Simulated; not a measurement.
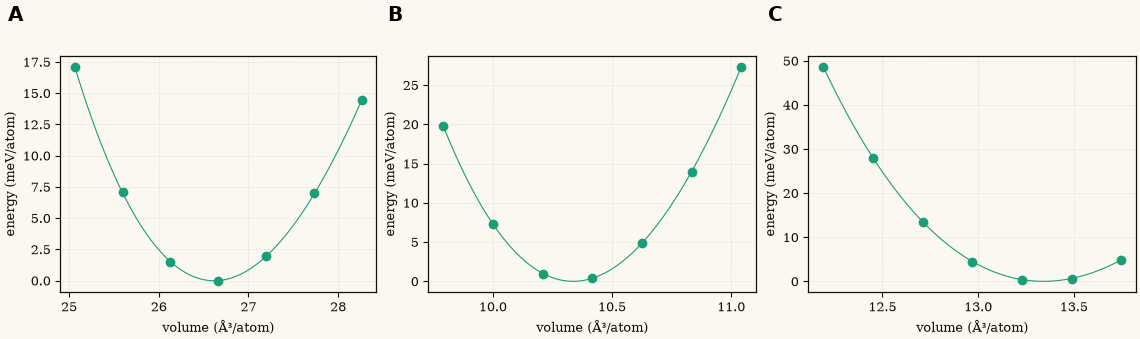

Each panel shows the energy against volume for one of these solids: AlN, F-43m (No. 216); CdO, Fm-3m (No. 225); PbS, Cmcm (No. 63).

How it was computed, with an electronic-structure code: plane-wave DFT, no spin polarisation; energies at scaled volumes of the given cell, shape and fractions fixed, counted from the fit's minimum, third-order Birch-Murnaghan fit. Level: BLYP with D3(BJ).

Q: Which panel belongs to which solid?

A: A is PbS (energy from −0.05 meV/atom to 17.08 meV/atom, V0 26.62 Å³/atom, B0 52.5 GPa); B is AlN (energy from 0.41 meV/atom to 27.34 meV/atom, V0 10.34 Å³/atom, B0 202 GPa); C is CdO (energy from 0.43 meV/atom to 48.66 meV/atom, V0 13.34 Å³/atom, B0 133 GPa).

For AlN, limits of the calculation: the functional was run on potentials made for another functional.

For CdO, limits of the calculation: the functional was run on potentials made for another functional.

For PbS, limits of the calculation: the functional was run on potentials made for another functional; spin-orbit coupling left out, heavy elements; the atomic fractions, and in a volume scan the shape, are frozen while scaling, which makes layered, chain and framework solids too stiff.

Time and hardware: 3 timed runs behind this (BLYP+D3(BJ) equation of state; inputs of 2 to 4 atoms) needed 5.1 to 40 s of wall time each, on 2 threads of Arm Neoverse V1. The hosts were shared, so the times are rough. The program was a development build.
